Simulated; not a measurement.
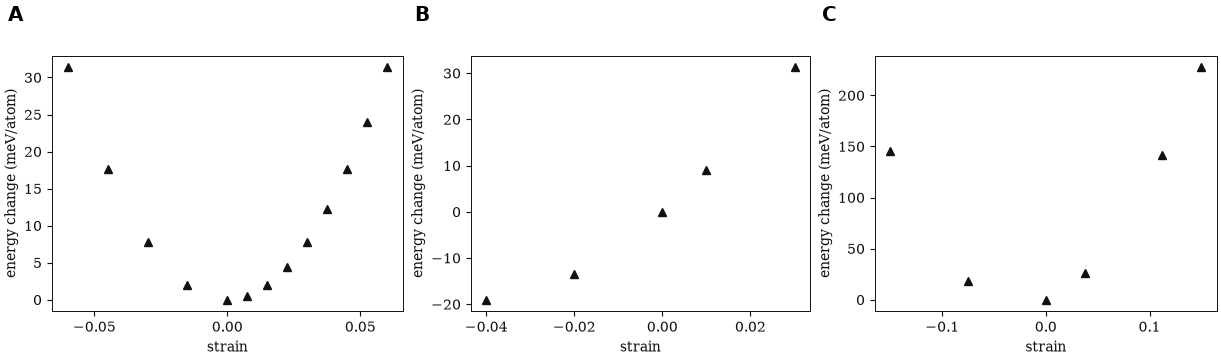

Each panel shows the energy change against strain for one of these solids: Cd₂SeS, P3m1 (No. 156), 28.0 Å³/atom, strain pattern [0, 0, 1, 0, 0, 0]; HfSeS, P3m1 (No. 156), 24.9 Å³/atom, strain pattern [0, 0, 1, 0, 0, 0]; SiC, F-43m (No. 216), 10.3 Å³/atom, strain pattern [0, 0, 0, 0, 1, 0].

Calculation: homogeneous strain of a crystal along one Voigt pattern with engineering shear, fractional coordinates fixed, by plane-wave density functional theory with PAW datasets, free energies less that of the undisturbed cell, pressure positive in compression; scalar-relativistic. Level: LDA, no spin polarisation.

**Which panel belongs to which solid?**

A is SiC (energy change from 0.00 meV/atom to 31.38 meV/atom); B is Cd₂SeS (energy change from −19.03 meV/atom to 31.29 meV/atom); C is HfSeS (energy change from 0 meV/atom to 227 meV/atom).

For Cd₂SeS, limits of the calculation: odd k mesh can miss points on the zone edge; reference crystal is not relaxed.

For HfSeS, limits of the calculation: odd k mesh can miss points on the zone edge; reference crystal is not relaxed.

For SiC, limits of the calculation: reference crystal is not relaxed.

Run times: 20 of the runs behind this (LDA single point; inputs of 2 to 4 atoms) needed 1.2 to 25 s of wall time each (median 13 s), on one thread (processor not recorded). Launch command: `dft run input.yaml --threads 1 --pin off --max-ram 1228MiB --backend cpu --events-out ev --progress --plain --runs-dir out`. The program was a development build.
